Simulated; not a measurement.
**CaZn: densities and their changes**

Space group Cmcm. The cell comes from a database of computed structures, not from a measurement.

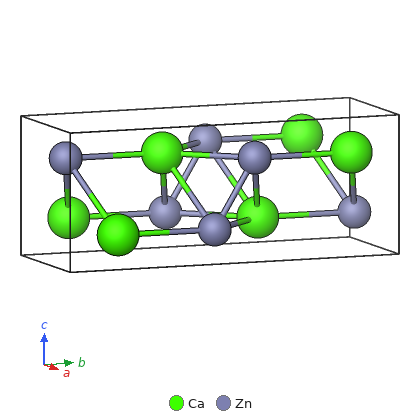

The conventional cell.

The calculation's input:

```
crystal:
  lattice:
    - [2.1016376502, -5.6005233617, 0.0]
    - [2.1016376502, 5.6005233617, 0.0]
    - [0.0, 0.0, 4.45028337]
  atoms:
    - { symbol: Ca, position: [0.14526957, 0.85473043, 0.75] }
    - { symbol: Ca, position: [0.85473043, 0.14526957, 0.25] }
    - { symbol: Zn, position: [0.43912202, 0.56087798, 0.75] }
    - { symbol: Zn, position: [0.56087798, 0.43912202, 0.25] }
basis:
  ecutwfc: 420
  fft_grid_basis: typed
kpoints:
  mp_grid: { grid: [8, 8, 8] }
hamiltonian:
  xc: pbe
scf:
  occupations: { method: gaussian, width: 0.05 }
output:
  forces: true
  stress: true
  eigenvalues: true
  bader: true
  write_density: true
  volumetric_format: npy
  elf: true
```

Run with:

```sh
dft run input.yaml --threads 1 --pin off --max-ram 2560MiB --backend cpu --events-out ev --progress --plain --runs-dir out
```

The picture shows the conventional cell (a = 4.20 Å, b = 11.20 Å, c = 4.45 Å, α = 90.00°, β = 90.00°, γ = 90.00°).

Theory: DFT PBE, scalar-relativistic, plane waves, PAW.

Core electrons are frozen (PAW), so the maps are meaningful between the atoms, not at the nuclei.

## 1. Bonding charge

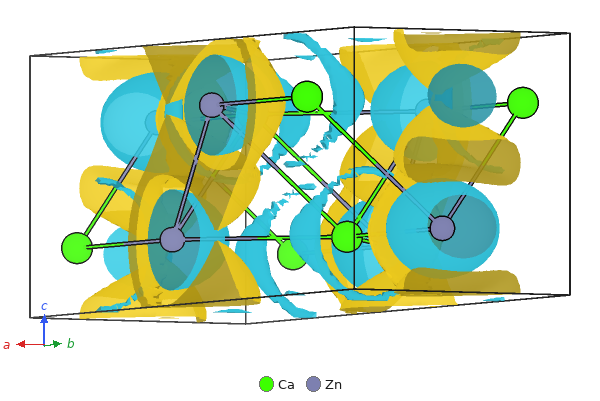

Deformation density (self-consistent density less superposed neutral spherical atoms): yellow surfaces at +0.015 and cyan ones at −0.015 e/Å³, in the conventional cell seen at an oblique angle (the regions close to the nuclei are left out). Cores are masked to 1.0 Å (Ca) and 0.8 Å (Zn).

Question: What does the deformation density say about the bonding?

Answer: Zn–Zn (2.61 Å): Δρ is +0.04 e/Å³ at the midpoint.
- Ca–Zn (3.12 Å): Δρ is about zero at the midpoint.
- Over the whole cell, outside the masked cores, the largest gain, 0.04 e/Å³, lies 1.3 Å from a zinc nucleus, and the largest loss lies at the edge of the masked core of Zn.
- The rearranged charge, half the integral of |Δρ|, is about 0.14 e an atom.
- Bader charges: Ca +1.22 and Zn −1.22 e. Among metals such charges hang on how the charge between the atoms is shared out.

## 2. States by energy

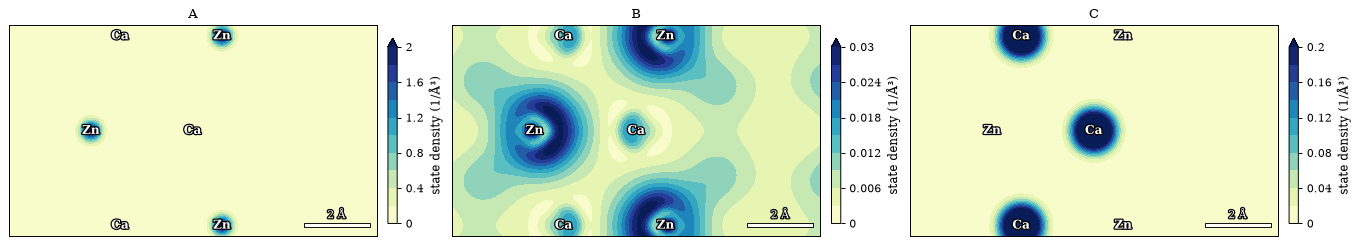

CaZn: densities of the states in three energy windows, on the (101) plane of the conventional cell.

Question: Match the panels to the energy ranges (zero at the Fermi level): −22.55 to −22.38 eV, −7.4 to −4.9 eV and −4.9 to −2.5 eV.

Answer: Panel A: −7.4 to −4.9 eV, the lower third of the occupied valence band, mainly Zn 3d (95 %).
Panel B: −4.9 to −2.5 eV, the middle third of the occupied valence band, mainly Zn 4s (70 %) and Ca 4s (30 %).
Panel C: −22.55 to −22.38 eV, a separate group of bands (semicore or deep states), mainly Ca 3p (over 95 %).
The characters are Löwdin shares on a minimal set of atomic orbitals.

## 3. Change of volume

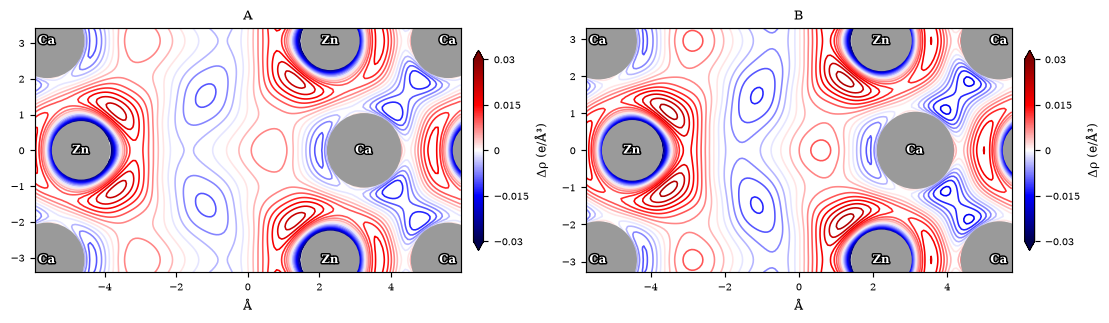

CaZn: deformation density on the (101) plane of the conventional cell at two volumes, with the same fractional coordinates and one colour scale. Grey discs cover the cores. Panel B has 90 % of the volume of panel A.

Question: What changes between the database cell and the scaled one?

Answer: From A to B, Ca–Zn goes from 3.12 to 3.01 Å, and Δρ at its midpoint stays at about zero.
The pressure is 0.6 GPa in A and 5.4 GPa in B.
The rearranged charge is 0.14 e an atom in A and 0.14 e in B.

## 4. Moving an atom

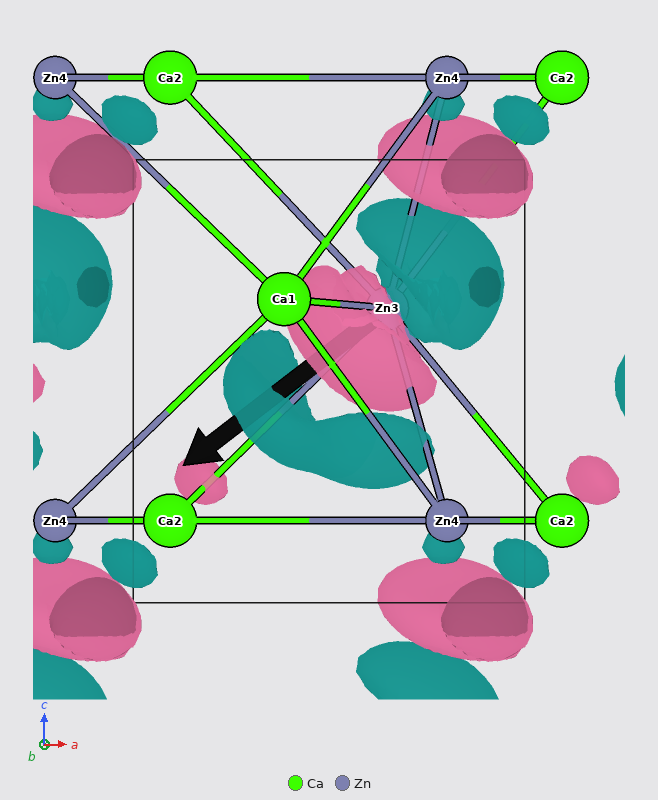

Zn3 was moved by 0.15 Å roughly along [−1 −1 −1] in the axes of the cell drawn (arrow, not to scale). Change of the density less the rigid motion of the neutral atom's own density: teal surfaces at +0.004 and pink ones at −0.004 e/Å³, in the cell of the calculation (origin moved) seen along the b axis.

Question: Describe the electronic response.

Answer: About 0.07 e is rearranged in the cell. Outside the cores the largest gain lies at the edge of the masked core of Zn, and the largest loss lies there too, on other sides.

Question: What restoring force does the calculation give for this move?

Answer: The force on it changes by 0.42 eV/Å along the move, against it: a stiffness of about 2.8 eV/Å² for this sublattice shift.

## 5. Taking out a sublattice

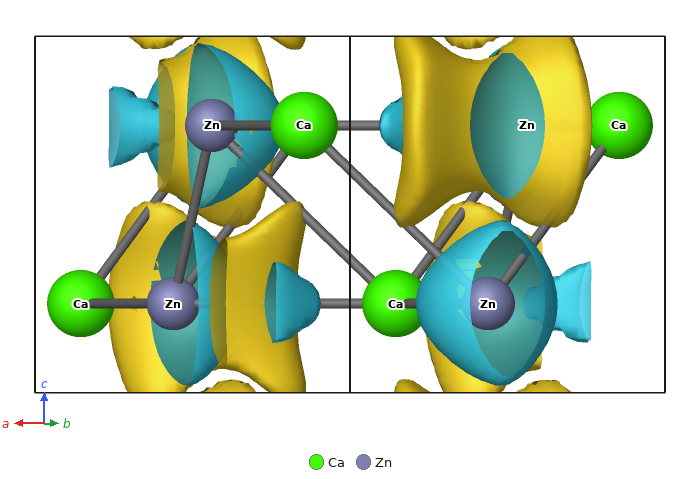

*Density of the crystal less the densities of its Ca sublattice and of the rest (Zn), each computed alone with the atoms in place (the rest without spin, the Ca sublattice without): yellow surfaces at +0.015 and cyan ones at −0.015 e/Å³, in the conventional cell seen along [110] (the regions close to the nuclei are left out). Cores are masked to 1.0 Å (Ca) and 0.8 Å (Zn).*

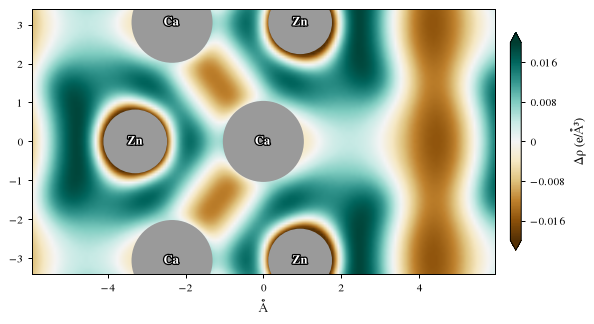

Also shown: a map on the (101) plane of the conventional cell, with grey discs over the atomic cores.

Question: How does charge move when the Ca sublattice is put in?

Answer: Over the whole cell, outside the masked cores, the largest gain, 0.02 e/Å³, lies 1.5 Å from a zinc nucleus and 1.7 Å from a calcium one, and the largest loss lies at the edge of the masked core of Zn.
- About 0.3 e is rearranged for each Ca atom.
- By Bader's partition Ca carries +1.22 e, so it gives electrons to the rest. Among metals such charges hang on how the charge between the atoms is shared out.

Question: How much energy binds the Ca sublattice to the rest, with both frozen?

Answer: E(crystal) − E(Ca sublattice) − E(rest) is −1.7 eV for each Ca atom (negative: bound). The references are the frozen sublattices, not the elements, so this isn't a formation energy. A moment in a sublattice run without spin would make it less negative.

## 6. Putting it together

The two pressures give a mean stiffness −ΔP/Δln V of about 46 GPa over this range, with the atoms held at their fractional positions.

Run times: 44 s (base cell), 19 s (state densities), 44 s (scaled cell), 95 s (moved atom), 22 s (the rest) and 16 s (sublattice Ca), on 1 thread of Arm Neoverse V2, with other jobs on the host.
